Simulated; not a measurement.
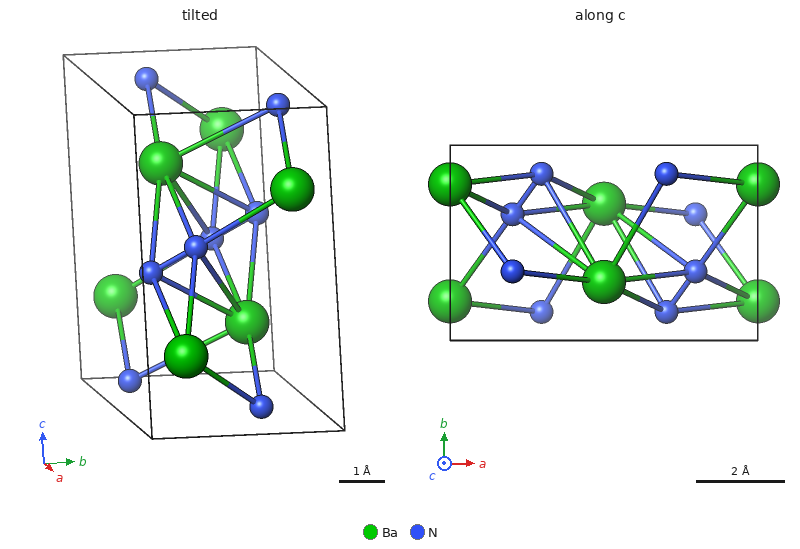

Ball-and-stick representation of a periodic structure, projected slightly off an axis and along the c axis. The parallelepiped is the conventional unit cell. Cell: a = 7.28 Å, b = 4.46 Å, c = 7.35 Å, α = 90.00°, β = 104.88°, γ = 90.00°.

Note that this is a measured structure from the Crystallography Open Database, scaled to 104.5 % of the listed volume, and that it hasn't been relaxed. An electronic-structure calculation with the program was run on it.

**What is this?**

The material is BaN2. The atoms follow space group C2/c (No. 15); the Bravais lattice is base-centred monoclinic. Cell content 4 Ba, 8 N; Z = 4. The neighbours of Ba are ten N at about 2.7 to 3.1 Å. Every N atom has five Ba and one N (about 2.7 to 3.1 Å to Ba, 1.2 Å to N) as neighbours. With all bonds counted the structure is a three-dimensional framework. Leaving out the bonds to Ba, what remains is separate N2 groups.

Electronic-structure method: unnamed code, DFT, PAW plane waves, r2SCAN, spin-orbit. Parameters: a basis cut at 500 eV, k-points about 0.33 Å⁻¹ apart, Fermi-Dirac smearing of 0.11 eV, no moments seeded, so the run stays non-magnetic, spinor wavefunctions.

**Is it conducting or gapped at this level?**

No gap: in this calculation bands cross the Fermi level.

**List the Bader charges.**

Ba +1.38 e; N -0.69 e.

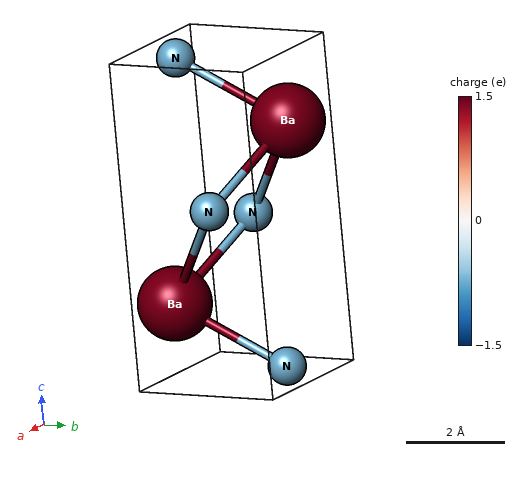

The atoms coloured by those charges. The run's cell of 6 atoms is drawn, so axes and origin can differ from the first picture.

**Is this an equilibrium geometry for the method given?**

No. The largest force is 1.08 eV/Å, on N. The pressure is -3.7 GPa, so the cell would contract.

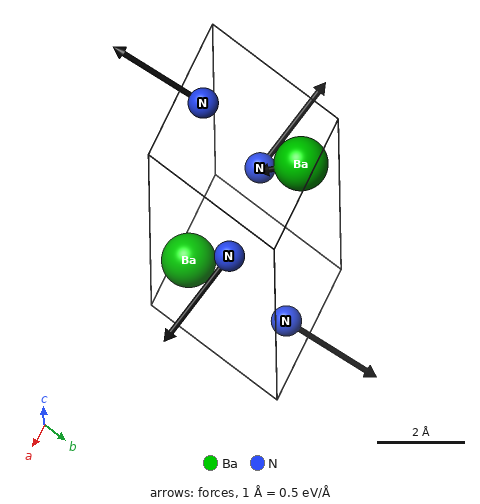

The forces as arrows. The run's cell of 6 atoms is drawn, so axes and origin can differ from the first picture.

Timing: the run behind this (6 atoms in its input) took 2.2 min of wall time on 2 threads (processor not recorded). The program was a development build.
